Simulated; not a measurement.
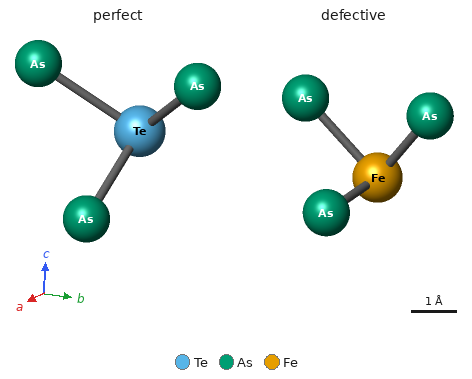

Left: perfect Te3As2. Right: the same region with one point defect, after relaxing the atoms in a supercell of 30 sites. Style: ball-and-stick. Shown: the atoms within 3.3 Å of one point, slightly off an axis.

Method: DFT PBEsol, scalar-relativistic, plane waves, PAW. Settings: plane-wave cutoff 420 eV; k-point mesh 2 × 2 × 2; occupations gaussian; smearing width 0.02 eV; mesh shifted by (0.5, 0.5, 0.5); collinear spin. The cell is small and the k-mesh coarse, so the numbers are rough. The axes drawn are those of the host's conventional cell.

Which defect is it?

Answer. A tellurium atom is replaced by iron.

The charge state of the cell is 0.

What does the relaxation do around it?

Answer. In the host the Te atom has 3 As at 2.76 to 2.92 Å; the Fe atom ends with 3 As at 2.41 to 2.48 Å, 2 Te at 2.69 Å. Of the host's atoms, an arsenic atom moves furthest from its site, by 1.22 Å. The Fe atom itself moves 1.10 Å from where it was put. The cell's net moment is 2.00 μB.

Wall time of the runs with 30 atoms in the input, where recorded: PBEsol single point, 8.1 s on 4 threads of AMD EPYC 9R45 (Zen 5); PBEsol relaxation, 24 min on 4 threads of Intel Xeon Platinum 8488C (Sapphire Rapids). The times give a sense of scale, and aren't a controlled comparison. The machines were shared, and the program was a development build.
